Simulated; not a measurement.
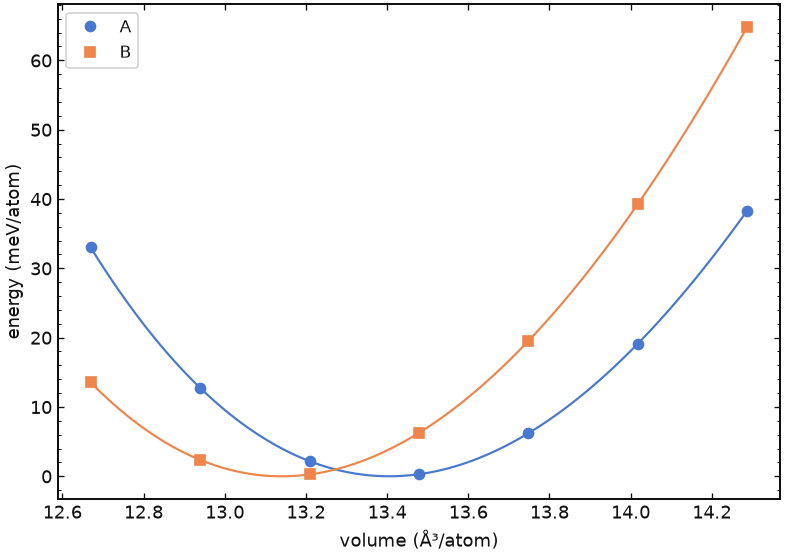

The figure compares two calculations of the energy against volume, each curve from its own zero. The first is for Si₂W, space group I4/mmm (No. 139).

The cell holds 3 atoms.

Calculation: all-electron LAPW DFT, no spin polarisation; energies at scaled volumes of the given cell, shape and fractions fixed, counted from the fit's minimum, third-order Birch-Murnaghan fit. Level: r2SCAN.

k mesh 12×12×12; occupations Fermi–Dirac; smearing width 0.05 eV; potentials all electron LAPW, scalar relativistic; program settings basis error eV/atom 0.002.

In the second, the level changes from r2SCAN to LDA.

Q: Which of A and B is the second calculation, and what did the change do?

A: B. The equilibrium volume falls from 13.40 to 13.14 Å³/atom (−1.9 %) and the bulk modulus hardly changes (237 and 241 GPa).

For both, limits of the calculation: the atomic fractions, and in a volume scan the shape, are frozen while scaling, which makes layered, chain and framework solids too stiff.

V0 and the bulk modulus come from third-order Birch–Murnaghan fits.

Wall times with 3 atoms in the input: LDA equation of state, 53 s; r2SCAN equation of state, 62 s. They ran on 2 threads of AMD EPYC 9R45 (Zen 5). Each time covers all that its run computed. The hosts were shared, and the program was a development build.
